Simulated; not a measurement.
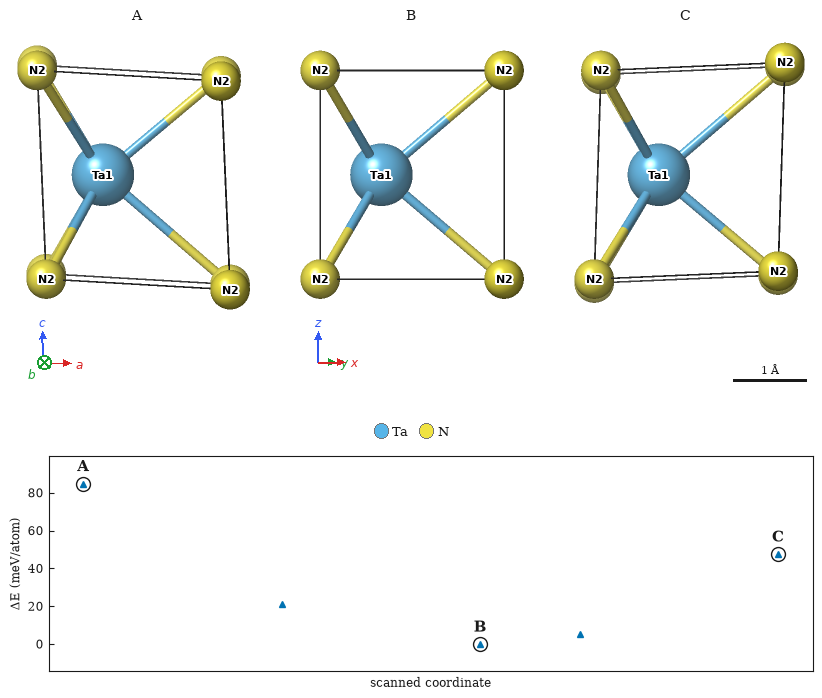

Frames of a one-coordinate scan of solid TaN (P-6m2). x, y and z are the Cartesian axes of the input. The picture is a ball-and-stick view of the cell of the calculation, seen along the b axis.

Computed with DFT r2SCAN, scalar-relativistic, plane waves, PAW. Settings: plane-wave cutoff 500 eV; k-point mesh 24 × 24 × 20; occupations gaussian; smearing width 0.15 eV; no spin polarisation. Energies (free energies at the smearing named) are counted from the relaxed crystal.

> What is being scanned?

The cell is strained in shear in the xz plane, with the atoms kept at their fractional coordinates. In the frames the strain is −0.10 (A), 0.00 (B), 0.075 (C). Of the computed points the lowest is at the strain 0.00, 0.0 meV/atom. The end points stand at 84.9 meV/atom (−0.10) and 47.6 meV/atom (0.075). The distortion takes the space group from P-6m2 to C2. At the strain −0.10 the cell of the drawing goes a 2.936 → 2.940 Å, b 2.936 → 2.937 Å, c 2.885 → 2.888 Å, α 90.0° → 87.1°, β 90.0° → 95.7°.

Cost: 5 of the runs behind this (r2SCAN single point; inputs of 2 atoms) took 26 s to 3.2 min of wall time each (median 2.4 min), on 1 to 2 threads of Intel Xeon Platinum 8259CL (Skylake/Cascade Lake). The hosts were shared, and the program was a development build.
